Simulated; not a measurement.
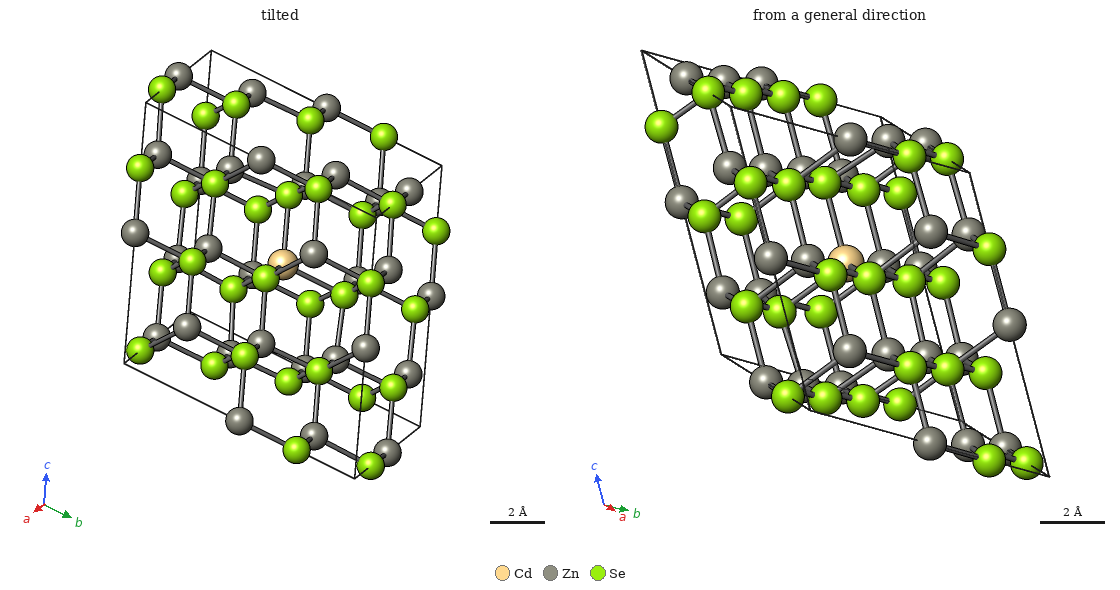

The image is a ball-and-stick drawing of a crystal, viewed slightly off an axis and from a general direction. Thin lines show the supercell, with boundary atoms drawn in all their periodic places. The host is ZnSe, in a cell of 32 sites, and the cell carries a charge of +1.

> What imperfection does the supercell contain?

Cadmium on a zinc site (a substitutional impurity). It is bonded to four Se in a tetrahedral arrangement at about 2.6 Å.

The numbers come from DFT PBE, scalar-relativistic, plane waves, PAW, using an energy cutoff of 420 eV, a 2×2×2 k-point grid, Gaussian smearing of 0.01 eV, collinear spins.

> Is a magnetic moment found?

Yes, a net moment of 1.0 μB per cell in this solution.

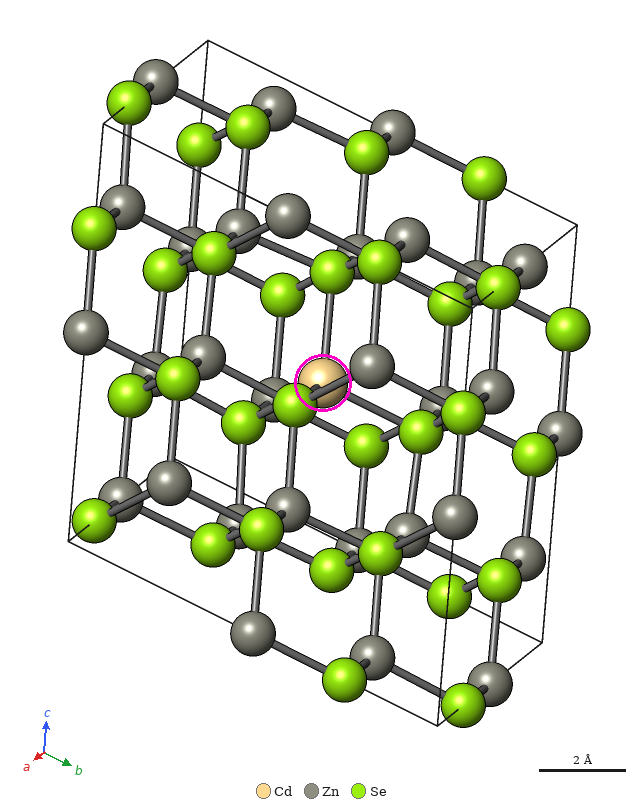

The same cell with a ring at the defect's site.

The atoms were relaxed in the host's cell with DFT PBE, scalar-relativistic, plane waves, PAW.

The PBE relaxation behind this (32 atoms in its input) needed 7.3 min of wall time on 4 threads of Arm Neoverse V2, with a peak memory of 4.4 GiB. The machine was shared with other jobs. The program was a development build.
